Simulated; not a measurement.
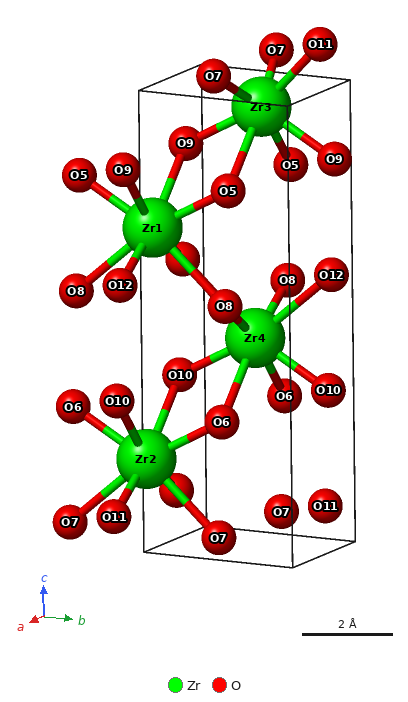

Figure 1. The structure (ball-and-stick view of the cell of the calculation, seen slightly off an axis; bonded neighbours outside the cell are drawn too; atoms are numbered from 1 in the order of the input). An atom can appear more than once, as a periodic image.

# ZrO₂: single-point calculation

ZrO₂ (12 atoms in the cell), set up with DFT, PBE, plane waves, PAW.

The structure derives from an entry of the Crystallography Open Database. Figures and captions count atoms from 1; the log counts them from 0 in places.

The input:
```yaml
crystal:
  lattice:
    - [-3.6210708598, 0.0, 0.0]
    - [0.0, -3.6210708598, 0.0]
    - [-0.3016352026, 0.3016352026, 10.5649169679]
  atoms:
    - { symbol: Zr, position: [0.94154006, 0.05845994, 0.7018] }
    - { symbol: Zr, position: [0.98319006, 0.01680994, 0.2018] }
    - { symbol: Zr, position: [0.42071506, 0.57928494, 0.9518] }
    - { symbol: Zr, position: [0.46236506, 0.53763494, 0.4518] }
    - { symbol: O, position: [-0.0664895657, 0.5664895657, 0.7981940657] }
    - { symbol: O, position: [-0.0248395657, 0.5248395657, 0.2981940657] }
    - { symbol: O, position: [0.9959854343, 0.5040145657, 0.0481940657] }
    - { symbol: O, position: [0.9543354343, 0.5456645657, 0.5481940657] }
    - { symbol: O, position: [0.4287446857, 0.0712553143, 0.8554059343] }
    - { symbol: O, position: [0.4703946857, 0.0296053143, 0.3554059343] }
    - { symbol: O, position: [0.4912196857, 1.0087803143, 0.1054059343] }
    - { symbol: O, position: [0.4495696857, 1.0504303143, 0.6054059343] }
basis:
  ecutwfc: "30 meV"
kpoints:
  mp_grid: { grid: [6, 6, 2] }
hamiltonian:
  xc: pbe
scf:
  occupations: { method: gaussian, width: 0.05 }
  max_iter: 50
output:
  forces: true
  eigenvalues: true
  stress: true
```

Hardware: 2 threads of Arm Neoverse V2, 24 GiB of memory available, shared host.

Run as:
```bash
dft run input.yaml --threads 2 --pin off --max-ram 5120MiB --backend cpu --events-out ev --progress --plain --runs-dir out
```

Log:
```
Error: inconsistent input (basis.ecutwfc, kpoints): the smallest per-k basis holds n_pw = 0 plane waves (k-point 1, counted from 0 among those solved) but the deck needs at least 49 band(s) per channel, and no run solves more bands than the smallest per-k basis has plane waves; raise basis.ecutwfc until the smallest per-k basis, which caps the automatic band count, holds at least 49 plane waves
```

Outcome:

| quantity | value |
| --- | --- |
| outcome | refused by the program |
| space group (tolerance 0.01 Å) | P1 (1) |

Diagnosis:

A setting was made wrong on purpose: a cutoff in the wrong unit (`basis.ecutwfc`). The program refused the input: “inconsistent input (basis.ecutwfc, kpoints): the smallest per-k basis holds n_pw = 0 plane waves (k-point 1, counted from 0 among those solved) but the deck needs at least 49 band(s) per channel, and no run solves more bands than the smallest per-k basis has plane waves …”

The run behind this (12 atoms in its input) lasted 0.05 s of wall time on 2 threads of Arm Neoverse V2. The machine was shared, so the time is rough. The program was a development build.
